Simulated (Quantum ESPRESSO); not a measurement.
## Run report: MoS2, relaxation of cell and atoms (part 3 of 3)

Continued. System: MoS2 (3 atoms in the cell). Method: Kohn-Sham DFT of a periodic cell, PBE with D3(BJ), PseudoDojo 0.4.1 SR PBE standard, no spin polarisation (Quantum ESPRESSO 7.5); cutoff 1088.45 eV, 9×9×4 k-mesh, fermi-dirac of 0.05 eV. The structure derives from a Materials Project entry.

Geometry of the input (Å; fractional positions):
```
3.2275  0.0000  0.0000
-1.6137  2.7951  0.0000
0.0000  0.0000  6.3125
Mo 0.0000  0.0000  0.5000
S  0.6667  0.3333  0.7447
S  0.3333  0.6667  0.2553
```

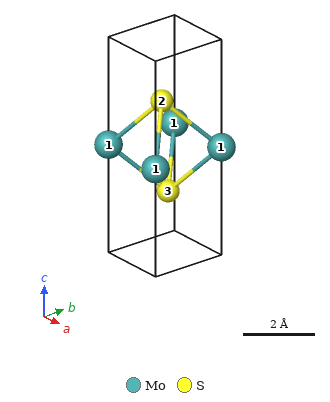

**Figure 1.** The structure as given in the input (ball-and-stick view of the cell of the calculation, seen slightly off an axis; atoms are numbered from 1 in the order of the input). An atom can appear more than once, as a periodic image.

What the program printed, continued:
```
     iteration # 14     ecut=    80.00 Ry     beta= 0.50
     Davidson diagonalization with overlap
     ethr =  1.00E-13,  avg # of iterations =  1.1

     End of self-consistent calculation

          k = 0.0000 0.0000 0.0000 (  4237 PWs)   bands (ev):

   -49.8759 -23.9455 -23.8419 -23.8419  -3.2779  -1.4955   4.7259   7.9979
     7.9979  10.4892  10.6036  11.0060  11.0060  11.7557  11.7557  14.8974
    14.8974  17.9344  18.6940  21.3216

          k =-0.0000-0.0000 0.1373 (  4232 PWs)   bands (ev):

   -49.8759 -23.9456 -23.8419 -23.8419  -3.0982  -1.8088   5.2933   8.0130
     8.0130   8.9354  10.9966  10.9966  11.6342  11.6484  11.6484  15.1074
    15.1074  18.0160  19.3486  21.4690

          k = 0.0000 0.0000-0.2746 (  4184 PWs)   bands (ev):

   -49.8759 -23.9457 -23.8419 -23.8419  -2.7737  -2.2555   6.1950   7.7137
     8.0283   8.0283  10.9875  10.9875  11.5488  11.5488  11.9854  15.3184
    15.3184  18.2502  19.8284  21.5768

          k = 0.0000 0.1303-0.0000 (  4201 PWs)   bands (ev):

   -49.8714 -23.9367 -23.8867 -23.8521  -3.0840  -1.4553   4.9777   7.6042
     8.1016   9.8863  10.4464  10.5368  10.7676  11.8918  12.2301  14.6311
    14.8959  18.8400  19.3476  20.9506

          k = 0.0000 0.1303 0.1373 (  4213 PWs)   bands (ev):

   -49.8714 -23.9367 -23.8867 -23.8521  -2.9070  -1.7467   5.5101   7.4448
     8.1341   9.3170  10.0130  10.3632  11.2133  12.1405  12.3054  14.5092
    15.2291  18.8915  19.9302  21.1820

          k = 0.0000 0.1303-0.2746 (  4218 PWs)   bands (ev):

   -49.8714 -23.9368 -23.8867 -23.8521  -2.5830  -2.1723   6.4297   6.8946
     8.1247   8.7400   9.8416  10.3661  11.3269  12.1858  12.6436  14.6717
    15.1493  19.0208  20.2627  20.7135

          k = 0.0000 0.2606-0.0000 (  4185 PWs)   bands (ev):

   -49.8602 -23.9991 -23.9141 -23.8780  -2.5485  -1.3478   5.6340   7.0245
     8.0750   8.2348   9.9435  10.1595  10.4637  12.1467  12.5638  15.0237
    15.1020  19.3963  19.8438  21.0986

          k = 0.0000 0.2606 0.1373 (  4196 PWs)   bands (ev):

   -49.8602 -23.9991 -23.9142 -23.8780  -2.3672  -1.6038   6.0890   6.8267
     8.1865   8.2631   9.3556   9.8635  10.8548  12.2177  12.5705  14.8909
    15.2791  19.8569  19.9914  21.3031

          k = 0.0000 0.2606-0.2746 (  4214 PWs)   bands (ev):

   -49.8602 -23.9991 -23.9142 -23.8780  -2.0925  -1.9181   6.1189   7.0590
     8.0002   8.2007   9.1351   9.9609  10.9259  12.7199  12.9786  14.2566
    14.9235  19.1912  19.2833  20.9691

          k = 0.0000 0.3909-0.0000 (  4187 PWs)   bands (ev):

   -49.8473 -24.1244 -23.9072 -23.8885  -1.8461  -1.1866   6.0800   6.3088
     7.2263   8.1050   8.9396   9.9296  10.2815  12.7412  12.8182  15.4443
    15.7897  18.5788  19.0328  20.2225

          k = 0.0000 0.3909 0.1373 (  4194 PWs)   bands (ev):

   -49.8473 -24.1243 -23.9072 -23.8885  -1.6040  -1.4674   6.0764   6.7250
     7.1863   8.0769   8.3900   9.9665  10.4825  12.6105  12.7983  15.3437
    16.1438  18.4553  19.7178  19.7522

          k = 0.0000 0.3909-0.2746 (  4212 PWs)   bands (ev):

   -49.8473 -24.1243 -23.9072 -23.8886  -1.7507  -1.2834   5.7139   6.3136
     7.7070   7.9874   8.9598  10.1622  10.3293  12.9086  13.1086  14.8836
    15.1705  17.6942  18.4750  20.6427

          k = 0.0000 0.5212-0.0000 (  4186 PWs)   bands (ev):

   -49.8389 -24.2048 -23.9262 -23.8717  -1.4198  -0.9076   4.9982   6.6447
     7.3054   7.9245   8.3087  10.0335  10.1559  12.9823  13.5452  15.6478
    15.6543  17.7822  19.0725  19.9825

          k = 0.0000 0.5212 0.1373 (  4181 PWs)   bands (ev):

   -49.8389 -24.2048 -23.9262 -23.8717  -1.4386  -0.8863   5.0945   6.5971
     7.1076   7.8560   8.4102  10.1945  10.2021  12.9983  13.4444  15.3244
    16.4507  17.3253  18.5136  19.3747

          k = 0.0000 0.5212-0.2746 (  4168 PWs)   bands (ev):

   -49.8389 -24.2048 -23.9262 -23.8717  -1.5755  -0.6902   5.0255   6.1056
     7.1767   7.7758   9.3131   9.9163  10.4392  13.0092  13.6421  14.9062
    16.1845  16.8048  18.0794  18.7599

          k = 0.1128 0.1955-0.0000 (  4193 PWs)   bands (ev):

   -49.8636 -23.9612 -23.9211 -23.8741  -2.7178  -1.3817   5.4439   7.1521
     8.1121   9.0121   9.3377  10.5988  10.6636  12.2715  12.3141  14.6144
    15.1127  20.0183  20.0184  20.6696

          k = 0.1128 0.1955 0.1373 (  4202 PWs)   bands (ev):

   -49.8636 -23.9612 -23.9212 -23.8741  -2.5603  -1.6139   5.7937   7.0960
     8.0588   8.9639   9.1946   9.9450  11.2102  12.2163  12.7082  14.5899
    14.8788  19.9387  19.9941  20.7640

          k = 0.1128 0.1955-0.2746 (  4216 PWs)   bands (ev):

   -49.8636 -23.9612 -23.9213 -23.8741  -2.2285  -2.0167   6.3296   6.8579
     8.0046   8.9100   9.0204   9.6757  11.3740  12.2793  13.1384  14.3862
    14.6819  19.8942  20.1389  20.7558

          k = 0.1128 0.3258-0.0000 (  4196 PWs)   bands (ev):

   -49.8515 -24.0705 -23.9120 -23.8962  -2.0815  -1.2551   6.1477   6.7392
     7.2172   8.1385   8.9123   9.7203  10.8730  12.3575  12.9196  14.5335
    15.9666  19.5984  19.9828  20.5371

          k = 0.1128 0.3258 0.1373 (  4197 PWs)   bands (ev):

   -49.8515 -24.0705 -23.9120 -23.8962  -1.9204  -1.4544   6.1875   7.0019
     7.1320   8.1560   8.9178   9.3381  11.2490  11.9589  13.0912  14.6601
    15.6889  19.5623  20.2821  20.7800

          k = 0.1128 0.3258-0.2746 (  4206 PWs)   bands (ev):

   -49.8515 -24.0705 -23.9120 -23.8963  -1.7841  -1.5947   5.9037   6.8986
     7.5560   8.1181   8.9589   9.4687  11.1960  12.1716  13.4396  14.3758
    14.9228  18.8082  19.6632  21.3736

          k = 0.1128 0.4561-0.0000 (  4192 PWs)   bands (ev):

   -49.8408 -24.1647 -23.9441 -23.8756  -1.4632  -1.0541   5.5846   6.4387
     7.4283   7.6868   8.7329   8.8446  11.1334  12.6395  13.4389  14.8140
    15.9801  18.7911  19.1916  19.9126

          k = 0.1128 0.4561 0.1373 (  4187 PWs)   bands (ev):

   -49.8408 -24.1647 -23.9441 -23.8756  -1.3535  -1.1785   5.6511   6.5642
     7.4326   7.5089   8.6196   8.9184  11.2673  12.3482  13.4512  14.7939
    16.5652  18.1049  19.3431  20.0581

          k = 0.1128 0.4561-0.2746 (  4184 PWs)   bands (ev):

   -49.8408 -24.1646 -23.9441 -23.8757  -1.5473  -0.9384   5.5364   6.0408
     7.5310   7.7939   8.9267   9.2995  10.9014  12.5571  13.5851  14.5436
    15.8636  17.7016  19.0227  19.9636

          k = 0.1128 0.5864-0.0000 (  4174 PWs)   bands (ev):

   -49.8366 -24.2014 -23.9570 -23.8672  -1.2915  -0.8338   4.9926   6.6422
     7.1560   7.8791   8.5596   8.7158  11.1779  12.9923  13.5760  15.0582
    15.4817  18.4768  18.8722  20.1006

          k = 0.1128 0.5864 0.1373 (  4183 PWs)   bands (ev):

   -49.8366 -24.2014 -23.9570 -23.8673  -1.3837  -0.7180   5.0514   6.2947
     7.2767   7.7170   8.7977   8.9829  11.0212  12.9414  13.6441  14.7752
    15.9235  17.7700  18.8986  20.2830

          k = 0.1128 0.5864-0.2746 (  4168 PWs)   bands (ev):

   -49.8366 -24.2014 -23.9570 -23.8673  -1.4516  -0.6257   5.0722   6.2238
     7.0779   7.6197   8.9241   9.5370  10.6897  12.9352  13.6298  14.6270
    16.8483  16.8548  18.6698  19.1605

          k = 0.2257 0.3909-0.0000 (  4205 PWs)   bands (ev):

   -49.8416 -24.1302 -23.9703 -23.8771  -1.4624  -1.1297   6.0735   6.5573
     7.1751   7.7392   7.8770   9.2022  11.4832  12.5144  13.4763  14.0842
    16.1767  18.7035  20.1652  20.8143

          k = 0.2257 0.3909 0.1373 (  4186 PWs)   bands (ev):

   -49.8416 -24.1302 -23.9703 -23.8772  -1.4618  -1.1248   5.9923   6.2765
     7.5452   7.8310   7.9824   9.1466  11.4289  12.2602  13.5620  14.1417
    15.9884  19.0377  19.5242  20.9644

          k = 0.2257 0.3909-0.2746 (  4180 PWs)   bands (ev):

   -49.8416 -24.1301 -23.9703 -23.8772  -1.4613  -1.1195   5.9194   6.1072
     7.6589   8.0251   8.2175   8.9853  11.6770  11.6799  13.6351  14.3745
    15.6473  18.7989  20.1981  21.0331

          k = 0.2257 0.5212-0.0000 (  4181 PWs)   bands (ev):

   -49.8352 -24.1581 -24.0193 -23.8644  -1.0975  -0.9124   5.5424   6.2835
     7.2511   7.6231   7.8765   8.7024  11.9957  12.7888  13.4318  14.2577
    15.4355  17.8521  20.0110  21.4733

          k = 0.2257 0.5212 0.1373 (  4183 PWs)   bands (ev):

   -49.8352 -24.1581 -24.0193 -23.8645  -1.1349  -0.8786   5.6157   6.2986
     7.2513   7.6038   7.9294   8.6253  11.8454  12.3354  13.4210  14.5090
    16.1145  18.2266  19.5212  20.9029

          k = 0.2257 0.5212-0.2746 (  4168 PWs)   bands (ev):

   -49.8352 -24.1581 -24.0193 -23.8645  -1.2275  -0.7753   5.6605   6.1549
     7.2831   7.6309   8.0279   8.7405  11.3409  12.3013  13.3823  14.8461
    16.3579  18.4087  19.6488  20.7371

          k = 0.3385 0.5864-0.0000 (  4176 PWs)   bands (ev):

   -49.8329 -24.1024 -24.1024 -23.8601  -0.8978  -0.8978   6.0956   6.0956
     6.1932   7.9370   7.9370   8.5111  12.7143  12.8751  12.8751  14.6019
    14.6019  17.3295  21.3522  21.3522

          k = 0.3385 0.5864 0.1373 (  4173 PWs)   bands (ev):

   -49.8329 -24.1023 -24.1023 -23.8601  -0.9039  -0.9039   6.1415   6.1415
     6.3886   7.9649   7.9649   8.1542  12.3819  12.3819  12.7343  15.2737
    15.2737  18.1016  20.5047  20.5047

          k = 0.3385 0.5864-0.2746 (  4194 PWs)   bands (ev):

   -49.8329 -24.1023 -24.1023 -23.8601  -0.9100  -0.9100   6.1880   6.1880
     6.6885   7.7058   7.9962   7.9962  12.0270  12.0270  12.7508  15.8723
    15.8723  19.5804  19.7740  19.7740

          k = 0.0000 0.1303-0.1373 (  4213 PWs)   bands (ev):

   -49.8714 -23.9367 -23.8867 -23.8521  -2.9138  -1.7352   5.4701   7.5103
     8.0927   9.3391   9.8466  10.4471  11.2880  12.2858  12.2958  14.7842
    14.8102  18.7926  19.8536  20.7563

          k = 0.0000 0.2606-0.1373 (  4196 PWs)   bands (ev):

   -49.8602 -23.9991 -23.9142 -23.8780  -2.4345  -1.5033   5.6910   7.2518
     7.8427   8.1759   9.7511  10.0380  10.7533  12.7262  12.8410  14.4563
    14.7440  18.8381  19.0822  21.1236

          k = 0.0000 0.3909-0.1373 (  4194 PWs)   bands (ev):

   -49.8473 -24.1243 -23.9072 -23.8885  -1.8984  -1.0957   5.6473   6.1298
     7.6530   8.0117   9.7748   9.8133  10.1298  12.8333  13.4400  14.7736
    14.9962  17.5798  18.2408  21.8806

          k = 0.0000 0.5212-0.1373 (  4181 PWs)   bands (ev):

   -49.8389 -24.2048 -23.9262 -23.8717  -1.5640  -0.7048   4.9755   6.0092
     7.5159   7.8357   9.0976   9.9357  10.2668  12.9880  13.8264  15.2148
    15.3691  17.0884  18.1148  20.2449

          k =-0.1128 0.3258-0.1373 (  4197 PWs)   bands (ev):

   -49.8515 -24.0705 -23.9120 -23.8962  -2.0239  -1.3167   5.8367   6.8652
     7.3891   8.1102   8.9944   9.9463  10.7525  12.5068  13.2774  14.2050
    15.2774  18.5948  19.4860  21.5864

          k =-0.1128 0.4561-0.1373 (  4187 PWs)   bands (ev):

   -49.8408 -24.1647 -23.9441 -23.8756  -1.5928  -0.8776   5.5177   5.9034
     7.6273   7.8662   8.8841   9.3602  10.7896  12.8616  13.6567  14.3669
    15.5109  17.9053  18.8812  20.8057

          k =-0.2257 0.5212-0.1373 (  4183 PWs)   bands (ev):

   -49.8352 -24.1581 -24.0193 -23.8645  -1.2077  -0.7915   5.5876   6.1254
     7.2974   7.7032   7.9675   8.7357  11.5437  12.7305  13.3566  14.4649
    15.7665  18.5710  19.5533  20.2792

     the Fermi energy is    11.9121 ev

!    total energy              =    -184.92532228 Ry
     estimated scf accuracy    <          1.2E-13 Ry
     smearing contrib. (-TS)   =      -0.00062312 Ry
     internal energy E=F+TS    =    -184.92469916 Ry

     The total energy is F=E-TS. E is the sum of the following terms:
     one-electron contribution =     -70.62177496 Ry
     hartree contribution      =      47.15555195 Ry
     xc contribution           =     -33.36791288 Ry
     ewald contribution        =    -127.99973290 Ry
     DFT-D3 Dispersion         =      -0.09083036 Ry

     convergence has been achieved in  14 iterations

     Forces acting on atoms (cartesian axes, Ry/au):

     atom    1 type  1   force =     0.00000000    0.00000000   -0.00000000
     atom    2 type  2   force =     0.00000000    0.00000000   -0.00004567
     atom    3 type  2   force =    -0.00000000   -0.00000000    0.00004567

     Total force =     0.000065     Total SCF correction =     0.000000

     Computing stress (Cartesian axis) and pressure

          total   stress  (Ry/bohr**3)                   (kbar)     P=       -0.19
  -0.00000118   0.00000000   0.00000000           -0.17        0.00        0.00
  -0.00000000  -0.00000118   0.00000000           -0.00       -0.17        0.00
   0.00000000   0.00000000  -0.00000155            0.00        0.00       -0.23

=------------------------------------------------------------------------------=
   JOB DONE.
=------------------------------------------------------------------------------=
```

Results in brief:

- outcome: converged
- space group (tolerance 0.01 Å): P-3m1 (164)
- electrons treated: 26
- free energy: −2516.0372 eV
- Fermi energy: 11.912 eV
- gap on the k-point mesh: none (metallic)
- pressure: −0.02 GPa
- final volume: 51.40 Å³
- largest force (length of the vector) at the end: 0.001 eV/Å
- final cell: a = 3.178 Å, b = 3.178 Å, c = 5.877 Å, α = 90.00°, β = 90.00°, γ = 120.00°
- hardware: 1 thread of AMD EPYC (Zen 3), 24 GiB of memory available, shared host
- wall time: 8.4 min
- peak memory: 0.13 GiB
